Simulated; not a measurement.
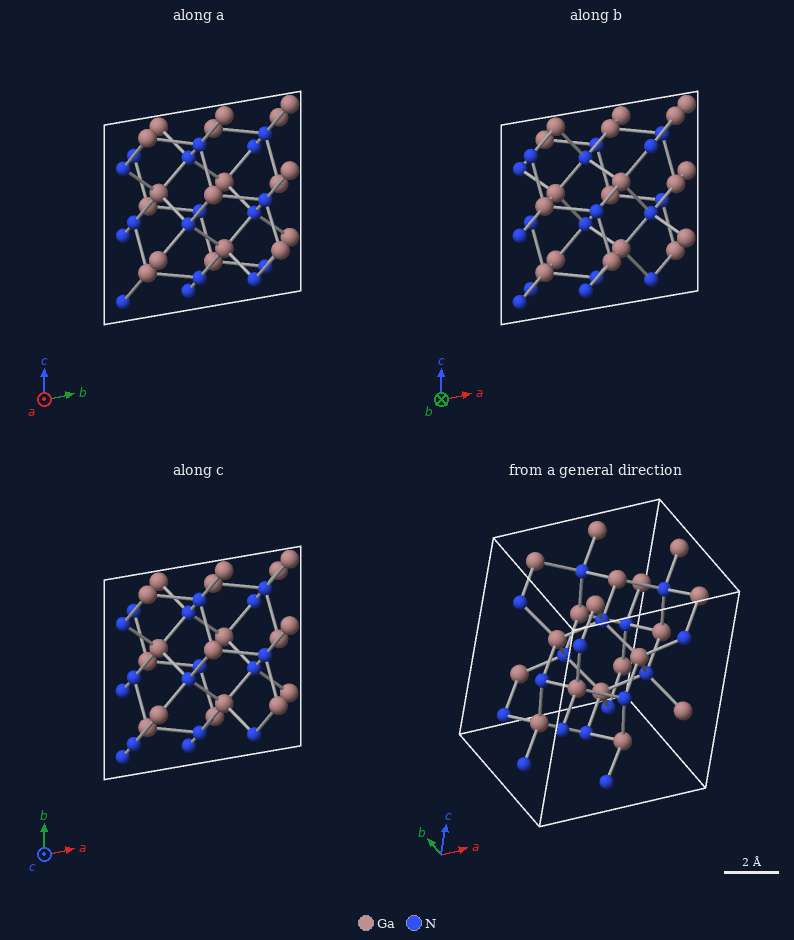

The image is a ball-and-stick drawing of a crystal, viewed along the a axis, along the b axis, along the c axis and from a general direction. One simulation cell is framed, with atoms on its boundary repeated.

Edges and angles: a = 7.653 Å, b = 7.653 Å, c = 7.653 Å, α = 78.22°, β = 78.22°, γ = 78.22°.

Connected in the drawing: Ga–N up to 2.48 Å (cut-off distances).

The composition is Ga18N17.

Identify the Bravais lattice.

Rhombohedral (trigonal R) lattice; the crystal system is trigonal.

What is N bonded to?

Each N has four Ga in a tetrahedral arrangement at about 2.0 Å.

What is the topology of the bonding, in broad terms?

The bonds build a three-dimensional framework.

The model was built from a structure listed in the Materials Project, repeated into a supercell with a point defect put in. The atoms were relaxed in a fixed cell with the program, DFT PBE, scalar-relativistic, plane waves, PAW.

Time and hardware: the PBE relaxation behind this (35 atoms in its input) took 1.9 min on 4 threads of Intel Xeon Platinum 8488C (Sapphire Rapids), with a peak memory of 2 GiB. The host was shared with other jobs. The program was a development build.
